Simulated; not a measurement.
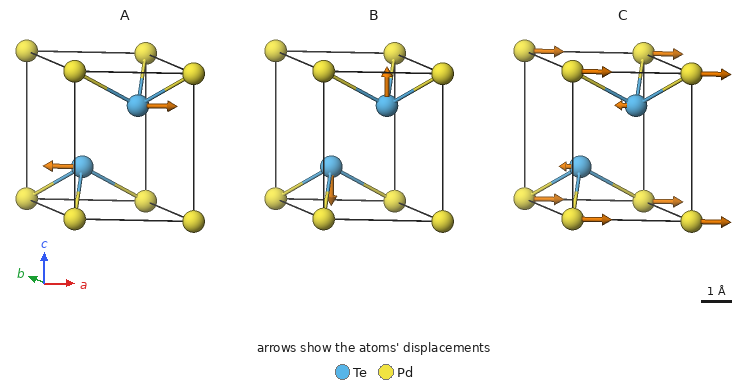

Three optical modes of solid Te₂Pd at the zone centre, in no order (one member of each degenerate set). The orange arrows give the relative displacements of the atoms. The picture is a ball-and-stick view of the cell of the calculation, seen slightly off an axis.

Theory: DFT PBEsol, scalar-relativistic, plane waves, PAW. Settings: plane-wave cutoff 420 eV; k-point mesh 12 × 12 × 8; occupations fermi dirac; smearing width 0.15 eV; no spin polarisation.

The frequencies depend somewhat on the k-mesh and the smearing.

Question: Rank the modes by frequency, softest first.

Answer: A (80 cm⁻¹), B (134 cm⁻¹), C (183 cm⁻¹). A, E_g: The Pd atoms stay at rest; all motion is along a; atoms of one kind move against one another, with no net shift of their sublattice. B, A₁g: The Pd atoms stay at rest; all motion is along c; atoms of one kind move against one another, with no net shift of their sublattice. C, E_u: The Pd sublattice moves against the Te sublattice, along a; the kinetic energy is shared as Pd 71 %, Te 29 %. The crystal is metallic in this run.

Timing: the PBEsol phonon run behind this took 4.9 min of wall time on one thread of Arm Neoverse V2, with a peak memory of 2.2 GiB. Launch command: `dft run input.yaml --threads 1 --pin off --max-ram 4096MiB --backend cpu --events-out ev --progress --plain --runs-dir out`. The host was shared with other jobs. The program was a development build.
